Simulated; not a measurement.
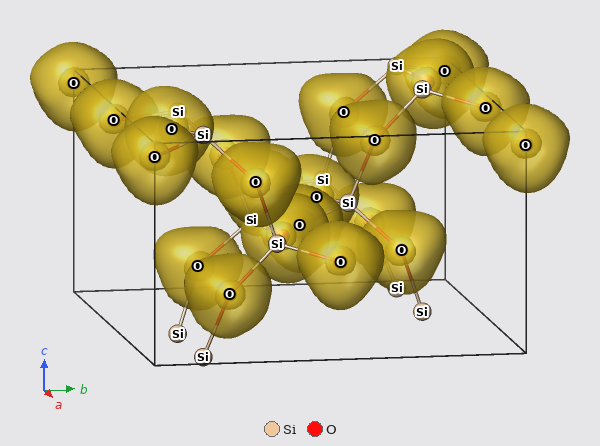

*SiO₂. Isosurface of the ELF at 0.65 (yellow), seen slightly off an axis. Core shells and regions of very low density are left out. Sticks mark near contacts.*

Space group Ima2; a cell that goes back to a database of computed crystals (as listed there, or changed since), not necessarily the ambient phase.

Method: DFT LDA, scalar-relativistic, plane waves, PAW.

Core electrons are frozen (PAW), and the valence fields are smoothed inside the atomic spheres.

Input file:

```
crystal:
  lattice:
    - [-4.9393256506, 4.2581887039, 2.5507244675]
    - [4.9393256506, -4.2581887039, 2.5507244675]
    - [4.9393256506, 4.2581887039, -2.5507244675]
  atoms:
    - { symbol: Si, position: [0.85093399, 0.59335485, 0.44359763] }
    - { symbol: Si, position: [0.14975722, 0.40733636, 0.55640237] }
    - { symbol: Si, position: [0.85093399, 0.90733636, 0.75757914] }
    - { symbol: Si, position: [0.14975722, 0.09335485, 0.24242086] }
    - { symbol: O, position: [0.9217649, 0.77000366, 0.27379843] }
    - { symbol: O, position: [0.06231258, 0.06231258, 0.0] }
    - { symbol: O, position: [0.49620523, 0.27000366, 0.34823876] }
    - { symbol: O, position: [0.49620523, 0.64796647, 0.72620157] }
    - { symbol: O, position: [0.12248463, 0.27444506, 0.34803957] }
    - { symbol: O, position: [0.92640549, 0.77444506, 0.65196043] }
    - { symbol: O, position: [0.06231258, 0.56231258, 0.5] }
    - { symbol: O, position: [0.9217649, 0.14796647, 0.65176124] }
basis:
  ecutwfc: 420
kpoints:
  mp_grid: { grid: [6, 6, 6] }
hamiltonian:
  xc: lda
scf:
  occupations: { method: gaussian, width: 0.02 }
output:
  forces: true
  stress: true
  eigenvalues: true
  write_density: true
  write_potential: true
  elf: true
  volumetric_format: npy
relax:
  adjacent_minimum: "off"
  f_tol: 0.005
  max_steps: 80
  cell: { stress_tol: 0.05 }
```

Command:

```sh
dft run input.yaml --threads 2 --pin off --max-ram 5120MiB --backend cpu --events-out ev --progress --plain --runs-dir out
```

Below, planes, directions and counts refer to the conventional cell (a = 9.79 Å, b = 8.53 Å, c = 5.09 Å, α = 90.00°, β = 90.00°, γ = 90.00°).

The fields are those of the run's last geometry, not of the input's.

### What do the ELF domains correspond to?

At this value the surface marks out 16 regions on O in which the atom's valence shell and bonds are merged, counted in one cell of 24 atoms. Any copies at cell faces, edges or corners count once. Profiles from the grid: Si–O (1.60 Å): the ELF peaks at about 0.85 between the atoms; a polar covalent bond.

### Metal or insulator at this level of theory?

It is gapped, with a Kohn–Sham gap of 5.7 eV at the computed k-points (the band edges may lie off the mesh, which would make the gap smaller).

Run time: a run of the LDA cell relaxation behind this (12 atoms in its input) took 3.9 min of wall time on 2 threads of Arm Neoverse V1, with a peak memory of 0.62 GiB. The host was shared, and the program was a development build.
